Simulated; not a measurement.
System: Cs₂SbF₅, space group Cmcm, 16 atoms in the primitive cell, relaxed with r2SCAN.

```cif
data_structure
_symmetry_space_group_name_H-M 'P 1'
_symmetry_Int_Tables_number 1
_cell_length_a 7.8944
_cell_length_b 7.8944
_cell_length_c 7.1648
_cell_angle_alpha 90.000
_cell_angle_beta 90.000
_cell_angle_gamma 130.249
_cell_volume 340.81
loop_
_atom_site_label
_atom_site_type_symbol
_atom_site_fract_x
_atom_site_fract_y
_atom_site_fract_z
_atom_site_occupancy
Cs1 Cs 0.24014 0.75986 0.25000 1
Cs2 Cs 0.75986 0.24014 0.75000 1
Cs3 Cs 0.55862 0.44138 0.25000 1
Cs4 Cs 0.44138 0.55862 0.75000 1
Sb1 Sb 0.91104 0.08896 0.25000 1
Sb2 Sb 0.08896 0.91104 0.75000 1
F1 F 0.10774 0.33835 0.05096 1
F2 F 0.89226 0.66165 0.94904 1
F3 F 0.89226 0.66165 0.55096 1
F4 F 0.66165 0.89226 0.44904 1
F5 F 0.10774 0.33835 0.44904 1
F6 F 0.33835 0.10774 0.55096 1
F7 F 0.33835 0.10774 0.94904 1
F8 F 0.66165 0.89226 0.05096 1
F9 F 0.77369 0.22631 0.25000 1
F10 F 0.22631 0.77369 0.75000 1
```

Level of theory: PBE, built-in PAW set, no spin polarisation, no spin-orbit coupling, 4×4×4 k mesh, 420 eV cutoff.

Predict the main features of the density of states.

There is a gap; over the k points computed it is 4.90 eV (indirect; the smallest direct gap on the k mesh is 4.97 eV). Within the window shown, the tallest peak of the filled states lies 2.3 eV under the valence-band top, at about 33 states per eV and cell.

Spin-orbit coupling is left out, which matters for Sb. LDA, GGA and most meta-GGA functionals understate gaps. The cell comes from a database of computed structures, and whether it is the stable form of this composition wasn't checked.

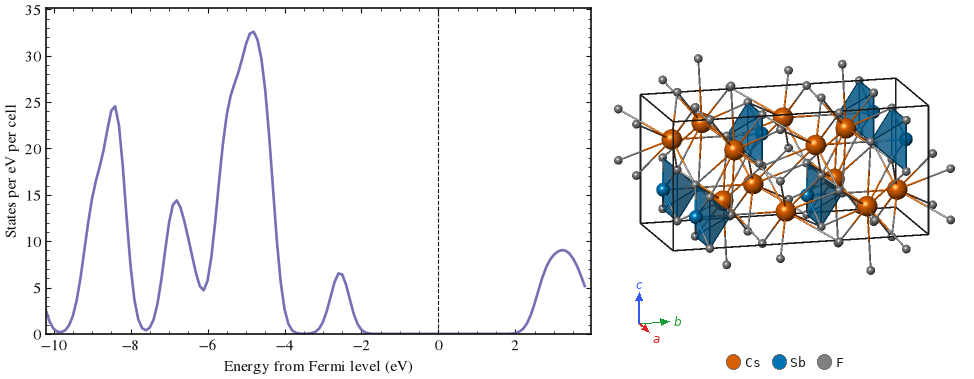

Density of states, beside the structure. Energies are counted from the Fermi level. The DOS curve is built from the levels of the k mesh with Gaussians 0.55 eV wide, which also blur the band edges; ripples of that width can come from the mesh.

Cost: the PBE band structure behind this (16 atoms in its input) took 21 s of wall time on one NVIDIA H100 GPU, with 2 threads of AMD EPYC 7R13 (Zen 3). The host was shared, so the time is rough. The program was a development build.
